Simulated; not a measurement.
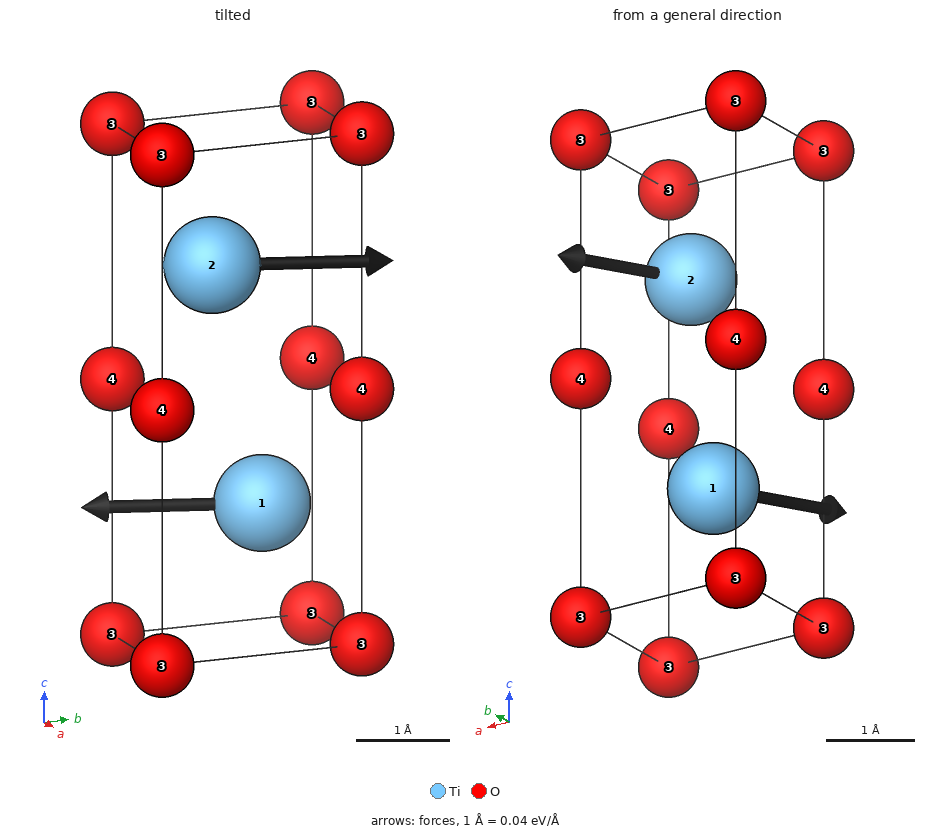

Shown here is a spheres-only view of the crystal, taken slightly off an axis and from a general direction. Thin lines show the simulation cell, with boundary atoms drawn in all their periodic places. The arrows are the computed forces on the atoms.

System: TiO. Setup: DFT r2SCAN+U, scalar-relativistic, plane waves, PAW; an energy cutoff of 500 eV, the zone sampled with 12×12×6 points, Gaussian smearing of 0.03 eV, U_eff = 4.00 eV on Ti d, no spin polarisation.

**Has this structure been optimised to equilibrium?**

No. The atoms still feel forces of up to about 0.06 eV/Å, above a usual threshold of 0.01 to 0.03 eV/Å.

**Which atom is furthest from force balance?**

Ti1 and Ti2, about 0.06 eV/Å.

The structure was taken from a structure listed in the Materials Project. The cell was then strained or its atoms displaced on purpose. An electronic-structure calculation with the program was run on it.

Timing: the r2SCAN+U single point behind this (4 atoms in its input) took 70 s (wall time) on one thread of Intel Xeon at 2.5 GHz (Skylake/Cascade Lake), with a peak memory of 0.68 GiB. The host was shared, so the time is rough. The program was a development build.
